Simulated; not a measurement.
# HgS: what changed settings do

The task: vary one input for HgS at random, run each variation, and where one fails, undo its changes one group at a time.

Program: an electronic-structure code. Level of theory: DFT PBE, scalar-relativistic, plane waves, PAW for the reference; the trials change it, as their inputs show. These are calculated values, not measurements.

1 further run of the same task is left out (set aside as unsound or not needed).

### 1 The structure to begin with

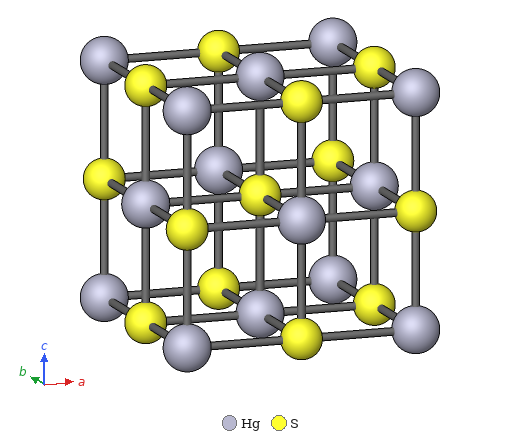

Start, viewed slightly off an axis; mercury light grey, sulfur yellow. Atoms on the faces are drawn again on the opposite ones. The cell drawn here is the conventional one.

Coordinates:

```xyz
2
Lattice="0.0000 2.7908 2.7908 2.7908 0.0000 2.7908 2.7908 2.7908 0.0000" Properties=species:S:1:pos:R:3 pbc="T T T"
Hg    0.0000    0.0000    0.0000
S     2.7908    2.7908    2.7908
```

Source of the structure: the Materials Project (structure only). It is taken as it stands there.

### 2 The reference input

The input, input.yaml:

```yaml
crystal:
  lattice:
    - [0.0, 2.790765, 2.790765]
    - [2.790765, 0.0, 2.790765]
    - [2.790765, 2.790765, 0.0]
  atoms:
    - { symbol: Hg, position: [0.0, 0.0, 0.0] }
    - { symbol: S, position: [0.5, 0.5, 0.5] }
basis:
  ecutwfc: 420
kpoints:
  mp_grid: { grid: [8, 8, 8] }
hamiltonian:
  xc: pbe
scf:
  occupations: { method: gaussian, width: 0.1 }
output:
  forces: true
  stress: true
  eigenvalues: true
```

Its results, from an earlier run: -7357.7295 eV/atom at zero smearing, pressure -0.62 GPa, largest force 0.000 eV/Å, no gap on the mesh, in 6 SCF cycles and 2 s.

Settings here are deliberately varied, not converged. Energies are extrapolated to zero smearing. Many trials also carry a cap on SCF cycles, which stays when other changes are undone.

### 3 Trial 1

input.yaml, as its differences from that of step 2:

```diff
@@ -9,3 +9,3 @@
 basis:
-  ecutwfc: 420
+  ecutwfc: "37 Ry"
 kpoints:
```

Launch:

```bash
dft run input.yaml --threads 1 --pin off --max-ram 1331MiB --backend cpu --events-out ev --progress --plain --runs-dir out
```

Standard output:

```text
Warning: RAYON_NUM_THREADS=1 ignored (pool sized by the plan → 1); use --threads N
Engine: dft, x86_64-unknown-linux-gnu
Pseudopotentials: kind: paw
Pseudopotential: Hg, paw, valence charge 20, recommended cutoff 420 eV (normal), Hg.paw
Pseudopotential: S, paw, valence charge 6, recommended cutoff 420 eV (normal), S.paw
Functional definition: PBE
  parameter kappa = 0.804
  parameter beta = 0.06672455060314922
  exchange = pbe_x(kappa = kappa, mu = beta*pi^2/3)
  correlation = pbe_c(beta = beta)
Crystal: 2 atoms, lattice volume = 43.471 Å³
Basis set: ecut = 503.410645550778 eV, 1139 PW (Γ), exchange–correlation on 60×60×60 points (8 copies of the dense FFT grid, shifted against one another)
Bands: 17, of which v1, the nominal top of the filled ones, is band 13 counted from 1 (12 counted from 0)
Symmetry: 48 space group operations
Space group: Fm-3m (ITA 225), of the structure as read, at distance tolerance 3.5e-5 Å
k-points: 29 of 512
Non-local potential: Hg, projectors of the file, l = 0: 3, l = 1: 2, l = 2: 2, l = 3: 1
Non-local potential: S, projectors of the file, l = 0: 2, l = 1: 2, l = 2: 2
PAW form: soft (Blöchl's): semilocal exchange-correlation on the pseudo side does not see the compensation charge
PAW one-centre angular grid: Hg, 590 points (default); XC on 64 Gauss nodes
PAW one-centre angular grid: S, 110 points (default); XC on 64 Gauss nodes
Initial density: superposition of atomic densities (neutral atoms: chi_scale 0, normalization atom), corrected by the library's trained network
Initial wavefunctions: pseudopotential atomic-orbital guess
Functional: x = pbe(κ = 0.804, μ = 0.2195149727645171), c = pbe(β = 0.06672455060314922)
SCF iter   1: F=—  HF=-14715.463577 eV  |F-HF|=—  |Δ(HF+E_count)|=         —  Δρ=1.15e-3  dr2=9.16e-4  ethr=1.77e-3  ⟨swp⟩=4.9  Hψ=2353  notcnv=0
preconditioner: auto → LDOS  [metal: Δε(μ)=0.071 eV  Ē_g=11.256 eV  σ=0.100 eV  W_gap=0.38  n_scr=14 (ndim 8)  ℏωp=23.9 eV  f_vac=0.010  D(μ)=1.30/eV (n_scr^D=14)  β→1.0]
SCF iter   2: F=—  HF=-14715.464373 eV  |F-HF|=—  |Δ(HF+E_count)|=   7.95e-4  Δρ=7.20e-4  dr2=1.95e-4  ethr=3.52e-6  ⟨swp⟩=2.7  Hψ=1064  notcnv=0
preconditioner: auto → Kerker (q_TF=auto, 2.504 Å⁻¹)  [metal: Δε(μ)=0.071 eV  Ē_g=11.257 eV  σ=0.100 eV  W_gap=0.38  n_scr=14 (ndim 8)  ℏωp=23.9 eV  f_vac=0.009  D(μ)=1.30/eV (n_scr^D=14)  β→0.5]
SCF iter   3: F=—  HF=-14715.464318 eV  |F-HF|=—  |Δ(HF+E_count)|=   5.50e-5  Δρ=1.43e-4  dr2=7.59e-6  ethr=7.50e-7  ⟨swp⟩=2.0  Hψ=779  notcnv=0
SCF iter   4: F=—  HF=-14715.464324 eV  |F-HF|=—  |Δ(HF+E_count)|=   6.30e-6  Δρ=5.38e-5  dr2=5.95e-7  ethr=2.92e-8  ⟨swp⟩=2.4  Hψ=717  notcnv=0
iter 5 did not close the SCF: its close was put off for the readings that it lacked (scf_convergence_deferred on its scf_iter line)
SCF iter   5: F=-14715.464324 eV  HF=-14715.464324 eV  |F-HF|=4.34e-9  |Δ(HF+E_count)|=   4.90e-7  Δρ=1.01e-5  dr2=2.96e-8  ethr=2.29e-9  ⟨swp⟩=2.3  Hψ=771  notcnv=0
SCF iter   6: F=-14715.464324 eV  HF=-14715.464324 eV  |F-HF|=4.15e-10  |Δ(HF+E_count)|=   1.06e-8  Δρ=1.25e-6  dr2=8.08e-10  ethr=1.14e-10  ⟨swp⟩=2.0  Hψ=1757  notcnv=0
SCF 1 converged in 6 iterations: F = -14715.464324 eV  dr2 = 8.08e-10
SCF converged after 6 iterations
Free energy (F): -14715.464324 eV
Harris-Foulkes:  -14715.464324 eV  (|F-HF|=4.15e-10)
Internal energy: -14715.457825 eV  (E = F + TS)
E sigma→0 (E₀):  -14715.461075 eV
Entropy (-TS):   -0.006499 eV (-3.250 meV/atom)
Fermi energy:    10.245735 eV
--- Per-component energies (eV) ---
  E_band       = -437.899229
  E_kinetic    = 707.725779
  E_local      = -3043.331287  (includes V_loc(G=0)·N_el)
  E_nonlocal   = 102.387921
  E_hartree    = 1294.466132
  E_xc         = -316.151188
  E_vxc        = -347.956841  (∫ρ·V_xc dr)
  E_paw        = -10544.606582  (= ΣΔE_a)
  E_vpaw       = -445.656059  (= ΣTr[D̂ρ^β])
  E_aug_tail   = 0.000386  (compensation charges beyond the density's cutoff)
  E_ewald      = -2915.948986
  E_smearing   = -0.006499  (= −TS)
  E_closure    = -0.000000  (closes the sum)
  Σ components = -14715.464324   (vs F -14715.464324, Δ=0.00e0)
--- Forces (eV/Å), atoms counted from 1 ---
  atom   1  Hg    -0.00000000     0.00000000    -0.00000000
  atom   2  S      0.00000000    -0.00000000    -0.00000000
  max |Σ_I F_I| component: 2.17e-30 eV/Å
--- Stress (GPa, compression-positive) ---
       -0.621546       0.000000       0.000000
        0.000000      -0.621546      -0.000000
        0.000000       0.000000      -0.621546
  P = ⅓ Tr σ = -0.6215 GPa (-6.215 kbar)
--- Band table (eV; the first three rows and the last of 29) ---
  k-point 0: bands = ["-103.8354", "-52.3020", "-52.3020", "-52.3020", "-2.9016", "4.0887", "4.0887", "4.0887", "4.0932", "4.0932", "9.0104", "9.0104", "9.0104", "9.3713", "19.7899", "19.7899", "19.7899"]
  k-point 1: bands = ["-103.8354", "-52.3022", "-52.3020", "-52.3020", "-2.7702", "3.9967", "3.9967", "4.0501", "4.1344", "4.1344", "7.5461", "9.1975", "9.1975", "10.9028", "18.1740", "19.1403", "19.1403"]
  k-point 2: bands = ["-103.8354", "-52.3028", "-52.3021", "-52.3021", "-2.4179", "3.7855", "3.7855", "3.8675", "4.2460", "4.2460", "6.2556", "9.6535", "9.6535", "12.3935", "16.3263", "17.5521", "17.5521"]
  k-point 28: bands = ["-103.8353", "-52.3031", "-52.3031", "-52.3027", "-1.8396", "3.7180", "4.0286", "4.0286", "4.5157", "4.9027", "6.6761", "7.0327", "7.0327", "12.3981", "16.5620", "17.5982", "17.5982"]
```

It took 3.3 s on 1 thread of an x86-64 CPU, shared host; peak memory 0.33 GiB.

The run converges in 6 SCF iterations on 29 irreducible k-points: energy 1.01 meV per atom below the reference, pressure -0.62 GPa, no gap on the mesh.

### 4 Trial 2

input.yaml, as its differences from that of step 2:

```diff
@@ -10,8 +10,11 @@
   ecutwfc: 420
+  ecutrho_ratio: 6
 kpoints:
-  mp_grid: { grid: [8, 8, 8] }
+  mp_grid: { grid: [4, 7, 4], shift: [0.5, 0.5, 0.5] }
 hamiltonian:
-  xc: pbe
+  xc: pbesol
 scf:
   occupations: { method: gaussian, width: 0.1 }
+  mixing: { beta: 0.71, ndim: 2, preconditioner: kerker_dos }
+  max_iter: 78
 output:
```

Launch:

```bash
dft run input.yaml --threads 1 --pin off --max-ram 1331MiB --backend cpu --events-out ev --progress --plain --runs-dir out
```

Standard output, shortened:

```text
Warning: crystal.symmetry: narrowed to the stabiliser of the k-point mesh — unitary ops 48 → 4; excluded 44 operations that carry a point of the 4×7×4 mesh (shift [0.5, 0.5, 0.5]) off the mesh (the run samples exactly the mesh kpoints.mp_grid names, as under crystal.symmetry.detect: [...]
Warning: RAYON_NUM_THREADS=1 ignored (pool sized by the plan → 1); use --threads N
[...]
Pseudopotentials: kind: paw
Pseudopotential: Hg, paw, valence charge 20, recommended cutoff 420 eV (normal), Hg.paw
Pseudopotential: S, paw, valence charge 6, recommended cutoff 420 eV (normal), S.paw
Functional definition: PBEsol
[...]
Crystal: 2 atoms, lattice volume = 43.471 Å³
Basis set: ecut = 420 eV, 869 PW (Γ), exchange–correlation on 72×72×72 points (8 copies of the dense FFT grid, shifted against one another)
Bands: 17, of which v1, the nominal top of the filled ones, is band 13 counted from 1 (12 counted from 0)
Symmetry: 4 space group operations
k-points: 36 of 112
[...]
SCF iter   1: F=—  HF=-14552.999762 eV  |F-HF|=—  |Δ(HF+E_count)|=         —  Δρ=5.83e-3  dr2=2.15e-2  ethr=1.77e-3  ⟨swp⟩=4.9  Hψ=2935  notcnv=0
[...]
SCF iter   6: F=-14552.993570 eV  HF=-14552.993570 eV  |F-HF|=3.15e-8  |Δ(HF+E_count)|=   1.64e-7  Δρ=1.31e-5  dr2=7.51e-8  ethr=3.85e-10  ⟨swp⟩=5.0  Hψ=2555  notcnv=0
[...]
SCF converged after 6 iterations
Free energy (F): -14552.993570 eV
[...]
E sigma→0 (E₀):  -14552.991151 eV
Entropy (-TS):   -0.004837 eV (-2.419 meV/atom)
Fermi energy:    10.069014 eV
[...]
--- Forces (eV/Å), atoms counted from 1 ---
  atom   1  Hg    -0.00000000     0.00000000    -0.00000000
  atom   2  S      0.00000000     0.00000000     0.00000000
[...]
--- Stress (GPa, compression-positive) ---
       -5.033671       0.096205       0.301323
        0.096205      -4.545801       0.096205
        0.301323       0.096205      -5.033671
  P = ⅓ Tr σ = -4.8710 GPa (-48.710 kbar)
--- Band table (eV; the first three rows and the last of 36) ---
  k-point 0: bands = ["-104.0127", "-52.4256", "-52.4242", "-52.4150", "-2.9069", "3.8421", "3.9237", "3.9349", "3.9953", "4.0150", "7.5680", "8.8993", "9.0283", "10.7330", "18.1881", "18.7360", "18.9784"]
[...]
```

Wall time 3.4 s (1 thread of an x86-64 CPU, shared host); peak memory 0.34 GiB.

The run converges in 6 SCF iterations on 36 irreducible k-points: pressure -4.87 GPa, no gap on the mesh. It warns that the mesh lowers the symmetry.

### 5 Trial 3

input.yaml, as its differences from that of step 2:

```diff
@@ -8,6 +8,7 @@
     - { symbol: S, position: [0.5, 0.5, 0.5] }
+total_charge: 0.5
 basis:
-  ecutwfc: 420
+  ecutwfc: 160
 kpoints:
-  mp_grid: { grid: [8, 8, 8] }
+  mp_grid: { grid: [4, 4, 4], shift: [0.5, 0.5, 0.5] }
 hamiltonian:
```

Launch:

```bash
dft run input.yaml --threads 1 --pin off --max-ram 1331MiB --backend cpu --events-out ev --progress --plain --runs-dir out
```

Standard output, shortened:

```text
Warning: basis.ecutwfc = 160 eV is below the records' recommended 420 eV, and the density's cutoff is lower with it unless basis.ecutrho_ratio is high enough to keep the records' density cutoff: compare with a run at a higher cutoff
Warning: crystal.symmetry: narrowed to the stabiliser of the k-point mesh — unitary ops 48 → 12; excluded 36 operations that carry a point of the 4×4×4 mesh (shift [0.5, 0.5, 0.5]) off the mesh (the run samples exactly the mesh kpoints.mp_grid names, as under crystal.symmetry.detect: [...]
Warning: RAYON_NUM_THREADS=1 ignored (pool sized by the plan → 1); use --threads N
[...]
Pseudopotentials: kind: paw
Pseudopotential: Hg, paw, valence charge 20, recommended cutoff 420 eV (normal), Hg.paw
Pseudopotential: S, paw, valence charge 6, recommended cutoff 420 eV (normal), S.paw
Functional definition: PBE
[...]
Crystal: 2 atoms, lattice volume = 43.471 Å³
Basis set: ecut = 160 eV, 181 PW (Γ), exchange–correlation on 36×36×36 points (8 copies of the dense FFT grid, shifted against one another)
Bands: 17, of which v1, the nominal top of the filled ones, is band 13 counted from 1 (12 counted from 0)
Symmetry: 12 space group operations
k-points: 10 of 64
[...]
SCF iter   1: F=—  HF=-14682.069904 eV  |F-HF|=—  |Δ(HF+E_count)|=         —  Δρ=1.91e-1  dr2=8.18e0  ethr=1.77e-3  ⟨swp⟩=4.8  Hψ=715  notcnv=0
[...]
SCF iter   7: F=-14677.587643 eV  HF=-14677.587643 eV  |F-HF|=9.90e-9  |Δ(HF+E_count)|=   1.27e-7  Δρ=6.91e-6  dr2=1.65e-8  ethr=3.92e-10  ⟨swp⟩=5.0  Hψ=650  notcnv=0
[...]
SCF converged after 7 iterations
Free energy (F): -14677.587643 eV
[...]
E sigma→0 (E₀):  -14677.586335 eV
Entropy (-TS):   -0.002616 eV (-1.308 meV/atom)
Fermi energy:    9.736206 eV
[...]
--- Forces (eV/Å), atoms counted from 1 ---
  atom   1  Hg    -0.00000000     0.00000000    -0.00000000
  atom   2  S      0.00000000    -0.00000000     0.00000000
[...]
--- Stress (GPa, compression-positive) ---
      -10.945999       2.789768       2.789768
        2.789768     -10.945999       2.789768
        2.789768       2.789768     -10.945999
  P = ⅓ Tr σ = -10.9460 GPa (-109.460 kbar)
--- Band table (eV; the first three rows and the last of 10) ---
  k-point 0: bands = ["-113.1331", "-58.8193", "-58.6085", "-58.6085", "-2.4986", "3.3065", "3.3065", "3.4334", "3.9192", "3.9192", "7.8229", "9.3396", "9.3396", "11.2000", "19.2116", "20.3779", "20.3779"]
[...]
```

Run time: 1.4 s. Hardware: 1 thread of an x86-64 CPU, shared host; peak memory 0.28 GiB.

The run converges in 7 SCF iterations on 10 irreducible k-points: pressure -10.95 GPa (with the neutralising background of the charged cell), no gap on the mesh. It warns that the cutoff lies under the recommended one; that the mesh lowers the symmetry.

### 6 Trial 4

The input, input.yaml:

```yaml
crystal:
  lattice:
    - [0.0, 2.790765, 2.790765]
    - [2.790765, 0.0, 2.790765]
    - [2.790765, 2.790765, 0.0]
  atoms:
    - { symbol: Hg, position: [0.0, 0.0, 0.0] }
    - { symbol: S, position: [0.5, 0.5, 0.5] }
total_charge: -0.1
basis:
  ecutwfc: 420
  ecutrho_ratio: 3
kpoints:
  mp_grid: { grid: [1, 1, 1] }
hamiltonian:
  xc: pbe
  dispersion: d3bj
scf:
  occupations: { method: methfessel_paxton, width: 0.12 }
  n_extra_bands: 0
  convergence: { dr2_threshold: "1e-6 eV" }
  max_iter: 77
output:
  forces: true
  stress: true
  eigenvalues: true
relax:
  adjacent_minimum: "off"
  f_tol: 0.03
  max_steps: 5
```

Launch:

```bash
dft run input.yaml --threads 1 --pin off --max-ram 1331MiB --backend cpu --events-out ev --progress --plain --runs-dir out
```

Standard output:

```text
Error: inconsistent input (scf.n_extra_bands, scf.occupations.method): n_bands = 14 leaves no empty band above the 14 bands per channel that the deck's 26.1 electrons occupy, and the occupations search for the Fermi level (a smearing at a finite width, or tetrahedra): a level found among occupied bands alone can fill a metal as an insulator; raise scf.n_extra_bands until at least 15 bands are solved (omitted, it auto-derives to 18) (see scf.n_extra_bands in the input reference)
```

Run time: 0.16 s. Hardware: 1 thread, shared host; peak memory 0.08 GiB.

The program refuses the input.

### 7 Trial 4, with the band count set back

input.yaml, as its differences from that of step 6:

```diff
@@ -19,3 +19,2 @@
   occupations: { method: methfessel_paxton, width: 0.12 }
-  n_extra_bands: 0
   convergence: { dr2_threshold: "1e-6 eV" }
```

Launch:

```bash
dft run input.yaml --threads 1 --pin off --max-ram 1331MiB --backend cpu --events-out ev --progress --plain --runs-dir out
```

Standard output, shortened:

```text
Warning: basis.ecutrho_ratio = 3 (ecutrho = 1260 eV) is below the records' recommended 1680 eV
Warning: scf.convergence.dr2_threshold = 1e-6 eV is looser than this run's default, which is 1e-7 eV or tighter. The error in the forces grows as the threshold's square root, so leave the key out unless less accurate forces are enough
Warning: output.stress: scf.convergence.dr2_threshold = 1e-6 eV is looser than the 2e-10 eV advised for a printed stress (1e-10 eV for each atom of the cell: 2). What an SCF threshold leaves in a stress goes as its square root, and in the free energy as the threshold itself, and one [...]
settings of this run that can trade accuracy for cost: basis.ecutrho_ratio < 4. Do not mix this run's numbers with those of runs without the same settings; the input reference describes each key
Warning: RAYON_NUM_THREADS=1 ignored (pool sized by the plan → 1); use --threads N
[...]
Pseudopotentials: kind: paw
Pseudopotential: Hg, paw, valence charge 20, recommended cutoff 420 eV (normal), Hg.paw
Pseudopotential: S, paw, valence charge 6, recommended cutoff 420 eV (normal), S.paw
Functional definition: PBE
[...]
Crystal: 2 atoms, lattice volume = 43.471 Å³
[...]
Free energy (F): -14709.003793 eV
[...]
E sigma→0 (E₀):  -14708.981934 eV
Entropy (-TS):   -0.087435 eV (-43.718 meV/atom)
Fermi energy:    9.582556 eV
[...]
--- Forces (eV/Å), atoms counted from 1 ---
  atom   1  Hg    -0.00000000    -0.00000000     0.00000000
  atom   2  S      0.00000000     0.00000000     0.00000000
[...]
--- Stress (GPa, compression-positive) ---
       33.168993      -0.000000       0.000000
       -0.000000      33.168993      -0.000000
       -0.000000      -0.000000      33.168993
  P = ⅓ Tr σ = 33.1690 GPa (331.690 kbar)
--- Band table (eV) ---
  k-point 0: bands = ["-104.4846", "-52.8566", "-52.8566", "-52.8566", "-2.4042", "3.7425", "3.7425", "3.7425", "3.7613", "3.7613", "9.5054", "9.5526", "9.5526", "9.5526", "19.9410", "19.9410", "19.9410", "20.8637"]
--- Relaxed structure (1 steps of the walk, 1 accepted, 0 SCFs on fresh bases) ---
  F+E_penalty+E_count = -14709.00379316 eV   max|allowed force component| = 2.370e-26 eV/Å
  atoms:
    - { symbol: Hg, position: [0.0, 0.0, 0.0] }
    - { symbol: S, position: [0.5, 0.5, 0.5] }
settings of this run that can trade accuracy for cost: basis.ecutrho_ratio < 4. Do not mix this run's numbers with those of runs without the same settings; the input reference describes each key
```

It took 1.7 s on 1 thread of an x86-64 CPU, shared host; peak memory 0.31 GiB.

The relaxation ends after 1 steps and 11 SCF iterations, 0.00 meV per atom under its start, at 21.74 Å³/atom: pressure 33.17 GPa (with the neutralising background of the charged cell), no gap on the mesh. It warns that the density cutoff lies under the recommended one; that the SCF threshold is loose for the forces; that the typed SCF threshold is loose for the stress.

(Continued in part 2 of 2.)
